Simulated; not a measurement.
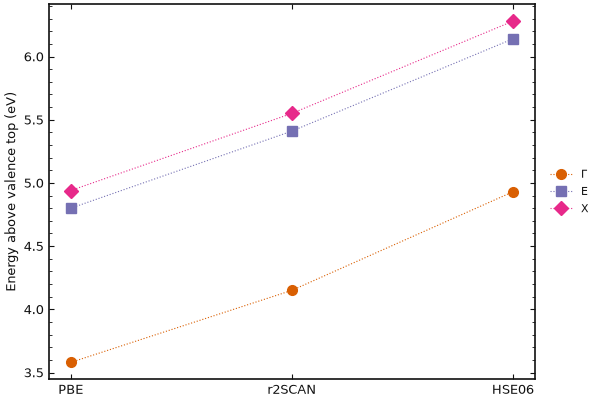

Lowest conduction level at each named k point, counted from the valence-band top at Γ, by several methods on one cell of Al₃GaN₄, space group Pm (No. 6), 8 atoms in the cell, relaxed with r2SCAN; a = 5.04 Å, b = 3.12 Å, c = 5.41 Å, α = 90.00°, β = 90.04°, γ = 90.00°. All runs are without spin-orbit coupling and carry no moments. In reduced coordinates of the cell that was run, E is (−0.5, 0.5, 0.5) and X is (−0.5, 0, 0). The cell is at 5 GPa in PBE.

```
method  program  Γ (eV)  E (eV)  X (eV)
   PBE  unnamed    3.58    4.80    4.94
r2SCAN  unnamed    4.15    5.41    5.55
 HSE06  unnamed    4.93    6.14    6.28
```

Estimate the PBE0 values. It was run as: PBE0, built-in PAW set, 4×6×4 k mesh, 420 eV cutoff, fixed occupations.

Answer. PBE0 keeps the long-range exact exchange that HSE06 screens off, so it lies above HSE06, here by 0.72 eV at Γ. PBE0 gives 5.65 eV at Γ, 6.87 eV at E and 7.03 eV at X, which is +2.07 eV from PBE at Γ.

Does PBE0 shift these levels rigidly from PBE?

Answer. The shifts are +2.07 eV at Γ, +2.07 eV at E and +2.09 eV at X, and at points that aren't plotted +2.22 eV (Y), +2.03 eV (Z), +2.11 eV (D), +2.19 eV (C) and +2.17 eV (A): over the named points that both runs hold, a spread of 0.19 eV on a mean of 2.12 eV, so one shift describes them well.

How do the methods rank at Γ?

Answer. From low to high: PBE 3.58, r2SCAN 4.15, HSE06 4.93, PBE0 5.65 eV.

Settings. PBE: built-in PAW set, 6×8×6 k mesh, 420 eV cutoff, Fermi-Dirac smearing of 0.02 eV. r2SCAN: built-in PAW set, 6×8×6 k mesh, 500 eV cutoff, fixed occupations. HSE06: built-in PAW set, 4×6×4 k mesh, 420 eV cutoff, fixed occupations.

The cell comes from a database of computed structures, and whether it is the stable form of this composition wasn't checked. r2SCAN, HSE06 and PBE0: the PAW data sets were made with another functional. LDA, GGA and most meta-GGA functionals understate gaps. PBE0: the k mesh is thin for exact exchange. In reduced coordinates of the cell that was run, Y is (0, 0, 0.5), Z is (0, 0.5, 0), D is (0, 0.5, 0.5), C is (−0.5, 0, 0.5) and A is (−0.5, 0.5, 0).

Wall times with 8 atoms in the input: PBE band structure, 13 s; r2SCAN single point, 20 s; PBE0 single point, 2.3 min; HSE06 single point, 2.4 min. They ran on 4 threads of Intel Xeon Platinum 8175M (Skylake/Cascade Lake). Launch command: `dft run input.yaml --threads 4 --pin off --max-ram 5529MiB --backend cpu --events-out ev --progress --plain --runs-dir out`. The times give a sense of scale, and aren't a controlled comparison. The hosts were shared, so the times are rough. The program was a development build.
